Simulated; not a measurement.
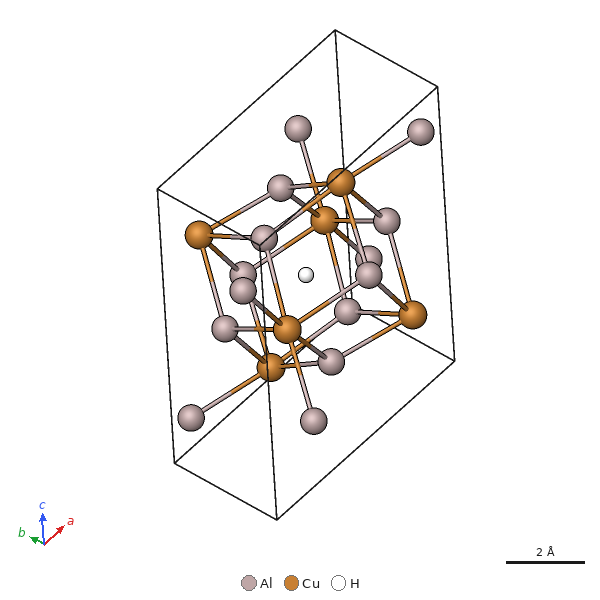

We look at a ball-and-stick model of the crystal slightly off an axis. The supercell is outlined; an atom on or near a face, edge or corner is repeated at each equivalent position. The host is Al2Cu, in a cell of 18 sites, and the cell is neutral.

Question: Name the defect and give its surroundings.

Answer: An interstitial hydrogen atom. It has no bonds drawn to it.

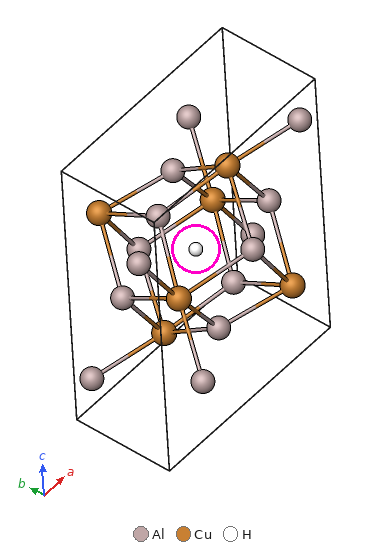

The same cell with a ring at the defect's site.

The atoms were relaxed in the host's cell with DFT PBE, scalar-relativistic, plane waves, PAW.

Time and hardware: the PBE relaxation behind this took 8.8 s (wall time) on 4 threads of virtual AMD Turin (Zen 5). Shared machine; development build.
